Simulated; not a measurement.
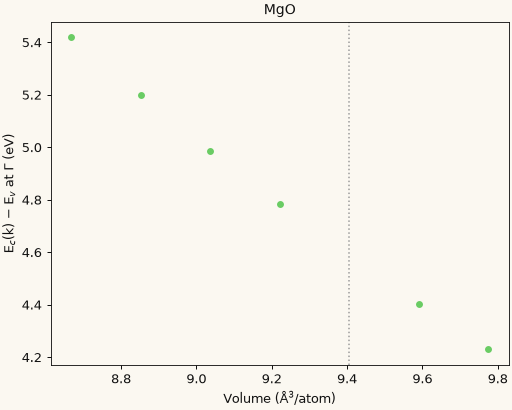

Lowest conduction level at Γ, counted from the valence-band top at Γ. One run is left out (dotted line).

System: rocksalt MgO, space group Fm-3m (No. 225), 2 atoms in the primitive cell. The cell is scaled uniformly. Level of theory: LDA, built-in PAW, no spin polarisation, no spin-orbit coupling, 11×11×11 k mesh, 420 eV cutoff.

```csv
volume,Γ (eV)
8.67 Å³/atom,5.42
8.85 Å³/atom,5.20
9.04 Å³/atom,4.99
9.22 Å³/atom,4.78
9.59 Å³/atom,4.40
9.77 Å³/atom,4.23
```

> Fill in the row for 9.41 Å³/atom.

A fit through the other points against the logarithm of the volume gives 4.59 eV at Γ (a parabola). The run itself gives 4.59 eV, within 0.01 eV of the estimate.

> What is the deformation potential dE/d ln V?

A straight line against ln V has a slope of −9.9 eV at Γ.

The PAW data sets were made with another functional. LDA, GGA and most meta-GGA functionals understate gaps. The cell is a database's computed one. A mesh with an odd division misses points of the zone boundary, where a smaller gap can lie.

Time and hardware: 7 timed runs behind this (inputs of 2 atoms) needed 0.53 to 4.3 s of wall time each (median 0.61 s), on 2 threads of Arm Neoverse V1. Launch command: `dft run input.yaml --threads 2 --pin off --max-ram 5632MiB --backend cpu --events-out ev --progress --plain --runs-dir out`. The hosts were shared, and the program was a development build.
